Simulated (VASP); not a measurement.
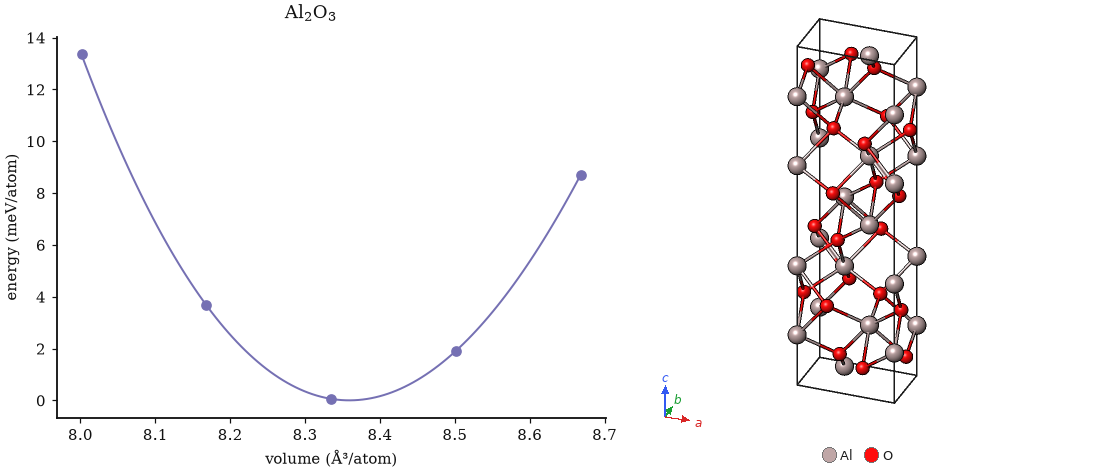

Plotted: energy against volume for Al₂O₃, space group R-3c (No. 167). The conventional cell is drawn beside the plot.

Cell as given: a = 5.093 Å, b = 5.093 Å, c = 5.093 Å, α = 55.37°, β = 55.37°, γ = 55.37°; 10 atoms.

Method: plane-wave DFT, no spin polarisation; energies at scaled volumes of the given cell, shape and fractions fixed, counted from the fit's minimum, third-order Birch-Murnaghan fit (VASP 6.6.1). Level: LDA.

k mesh 6×6×6; occupations Gaussian; smearing width 0.02 eV; potentials VASP PAW LDA potentials, recommended; wave cutoff 520 eV.

What equilibrium volume and bulk modulus follow from the curve?

A third-order Birch–Murnaghan fit gives V0 = 8.36 Å³/atom, B0 = 260 GPa and B′ = 4.1.

Caveats: the atomic fractions, and in a volume scan the shape, are frozen while scaling, which makes layered, chain and framework solids too stiff.

Run times: 6 timed runs behind this (LDA equation of state; inputs of 10 atoms) took 28 s to 2.7 min of wall time each (median 33 s), on 4 MPI ranks of Intel Xeon Platinum 8375C (Ice Lake). Launch command: `mpirun -np 4 vasp_std > vasp.out`. The hosts were shared with other jobs, which can slow a run.
